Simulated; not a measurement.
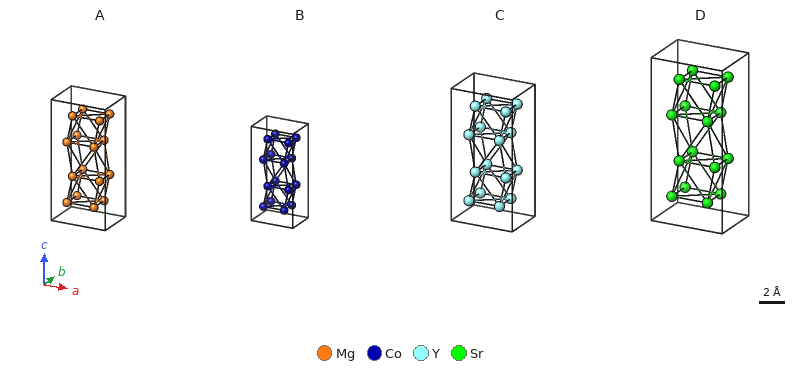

One structure type (space group P6_3/mmc for the parent) with different elements on its sites, each relaxed in cell and atoms to zero pressure (within 0.1 GPa). The picture is a ball-and-stick view of the cell of the calculation, repeated to show the pattern, seen slightly off an axis.

These are results of DFT PBEsol, scalar-relativistic, plane waves, PAW, not measurements. (plane-wave cutoff 420 eV; occupations gaussian; smearing width 0.1 eV) The k-mesh is chosen for each cell (18×18×8, 18×18×10, 12×12×8, 12×12×6). Spin polarisation is switched on in some of the runs only.

Give the formulas, and rank the crystals by volume per atom, smallest first.

Answer. B = Co (10.4 Å³), A = Mg (22.5 Å³), C = Y (31.3 Å³), D = Sr (52.4 Å³).

Cost: 4 of the runs behind this (PBEsol cell relaxation; inputs of 2 atoms) needed 29 s to 2.3 min of wall time each, on one thread of AMD EPYC 7571 or Arm Neoverse V1. The hosts were shared, so the times are rough. The program was a development build.
